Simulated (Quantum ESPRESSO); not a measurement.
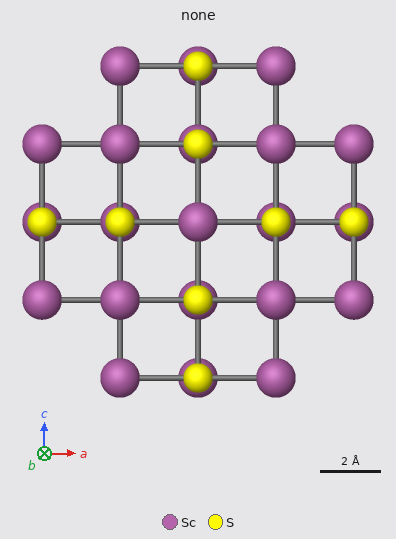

Solid ScS (set up in Fm-3m), relaxed (cell and atoms) with several dispersion corrections. The picture shows the result with none. A ball-and-stick model of the conventional cell (4 times the calculation's cell), seen along the b axis. Lengths and directions refer to the drawn axes.

Computed with Quantum ESPRESSO 7.5: PBE, PseudoDojo 0.4.1 SR PBE standard. (plane-wave cutoff 1061 eV; k-point mesh 9 × 9 × 9; occupations fermi-dirac; smearing width 0.05 eV; no spin polarisation)

```tsv
dispersion correction	volume (Å³/atom)	a (Å)
none	17.736	5.216
D3M(BJ)	15.851	5.024
D2	17.167	5.159
D3	?	?
D3(BJ)	17.122	5.155
```

Q: Fill in the missing row.

A: With D3 the volume falls between D2 (17.167) and none (17.736). The calculation gives 17.447 Å³/atom (a = 5.187 Å). In order of volume: D3M(BJ) < D3(BJ) < D2 < D3 < none; the spread is 11.9 %.

Whether another phase lies lower wasn't checked.

Run times: 5 timed runs behind this (inputs of 2 atoms) took 64 to 99 s of wall time each (median 80 s), on one thread of Arm Neoverse V2. Among them: PBE+D2 cell relaxation, 64 s; PBE cell relaxation, 82 s. This isn't a like-for-like benchmark. The hosts were shared with other jobs, which can slow a run.
